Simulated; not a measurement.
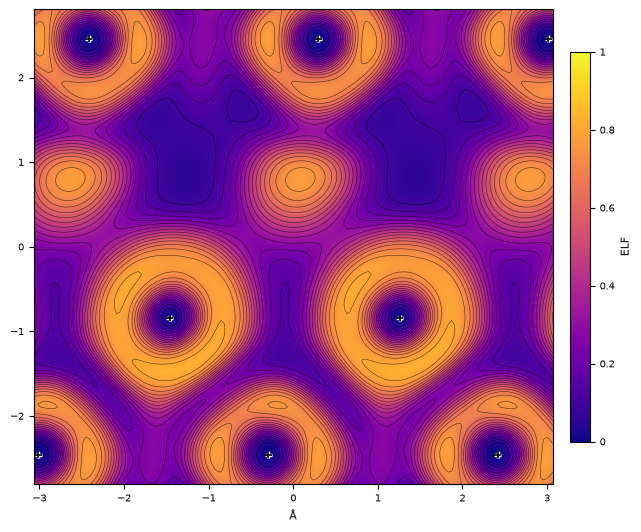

The ELF on a plane through atoms (crosses mark nuclei in the plane).

Level of theory: DFT PBEsol, scalar-relativistic, plane waves, PAW.

Candidates:
A. Sn₄S₄Cl (slab), a = 4.06 Å, b = 5.74 Å, c = 25.09 Å, α = 90.00°, β = 90.00°, γ = 90.00°. Not relaxed (largest force component 1.6 eV/Å); the program warned that a starting moment wasn't kept; spin-polarised, but the moments vanished.
B. GaN (slab), a = 3.18 Å, b = 3.18 Å, c = 33.62 Å, α = 90.00°, β = 90.00°, γ = 120.00°. Not relaxed (largest force component 0.8 eV/Å).
C. TaN, a = 2.72 Å, b = 2.87 Å, c = 2.90 Å, α = 61.82°, β = 82.57°, γ = 85.59°. Space group P1; changed on purpose from its base cell (all atoms moved at random, sigma 0.02 A a component, cell strained at random, sigma 0.03); not relaxed (largest force 1.5 eV/Å); computed pressure about 41 GPa in this cell.

Which system is this?

Answer. Candidate C: TaN on the (011̄) plane of the conventional cell, which holds Ta and N. Ta–N (1.99 Å): the ELF peaks at about 0.80 in the valence shell of N, 0.6 Å from its nucleus, and drops to about 0.25 between the two atoms (no localised pair shows between them). Ta–Ta (2.72 Å): the ELF is about 0.30 at the midpoint: no shared electron pair shows on this line.

Time and hardware: 3 timed runs behind this (PBEsol single point; inputs of 2 to 9 atoms) took 22 to 58 s of wall time each, on 2 to 4 threads of Intel Xeon Platinum 8259CL (Skylake/Cascade Lake). Launch command of the longest: `dft run input.yaml --threads 4 --pin off --max-ram 10240MiB --backend cpu --events-out ev --progress --plain --runs-dir out`. The hosts were shared with other jobs. The program was a development build.
